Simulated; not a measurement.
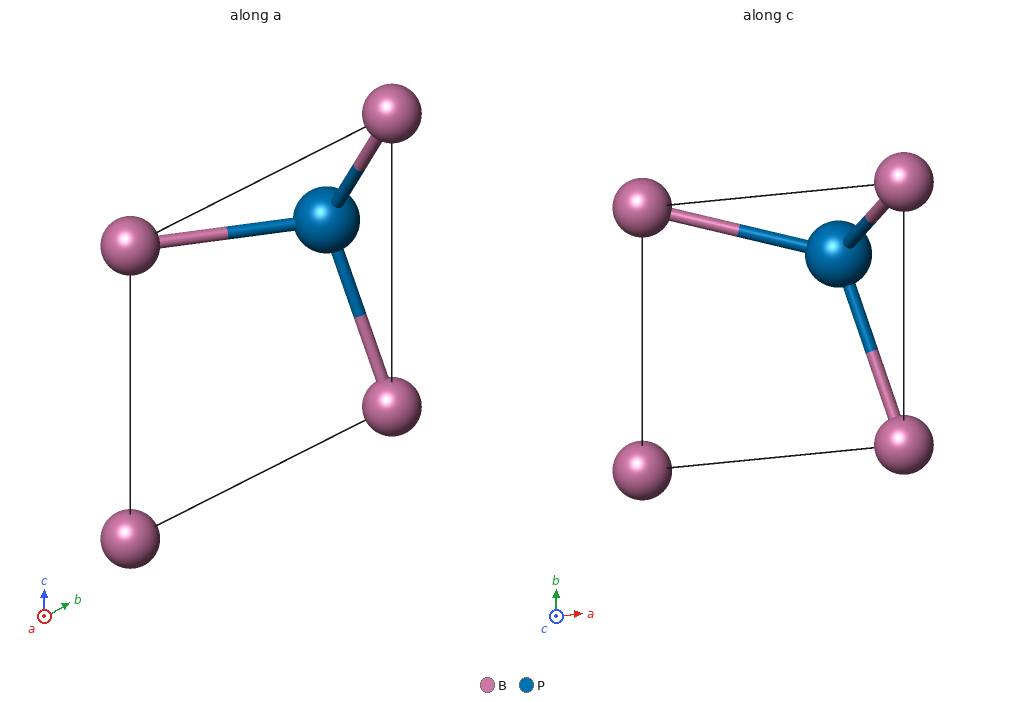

An orthographic ball-and-stick view of the structure, along the a axis and along the c axis. One simulation cell is framed, with atoms on its boundary repeated.

Input deck:
```yaml
crystal:
  lattice:
    - [0.0, 2.464124261, 1.9220169236]
    - [2.464124261, 0.0, 1.9220169236]
    - [2.464124261, 2.464124261, 0.0]
  atoms:
    - { symbol: B, position: [0.0, 0.0, 0.0] }
    - { symbol: P, position: [0.75, 0.75, 0.75] }
basis:
  ecutwfc: 500
kpoints:
  mp_grid: { grid: [12, 12, 12] }
hamiltonian:
  xc: r2scan
scf:
  occupations: { method: gaussian, width: 0.05 }
output:
  forces: true
  stress: true
  eigenvalues: true
  write_density: true
  write_potential: true
  elf: true
  volumetric_format: npy
```
Run as:
```sh
dft run input.yaml --threads 1 --pin off --max-ram 2560MiB --backend cpu --events-out ev --progress --plain --runs-dir out
```

Computational set-up: DFT r2SCAN, scalar-relativistic, plane waves, PAW, a kinetic-energy cutoff of 500 eV, a 12×12×12 k-point grid, Gaussian smearing of 0.05 eV, no spin polarisation.

**Metal or not?**

No gap: in this calculation bands cross the Fermi level.

**What is the pressure at this volume?**

The computed pressure is -1.8 GPa (stretched: it would shrink). The stress isn't hydrostatic: its largest component is 27.6 GPa in size.

The structure comes from a structure as deposited in the Crystallography Open Database. The cell was then strained or its atoms displaced on purpose. It went into a calculation with the program.

Cost: the r2SCAN single point behind this (2 atoms in its input) took 20 s on one thread of Intel Xeon at 2.5 GHz (Skylake/Cascade Lake), with a peak memory of 0.43 GiB. The host was shared, so the time is rough. The program was a development build.
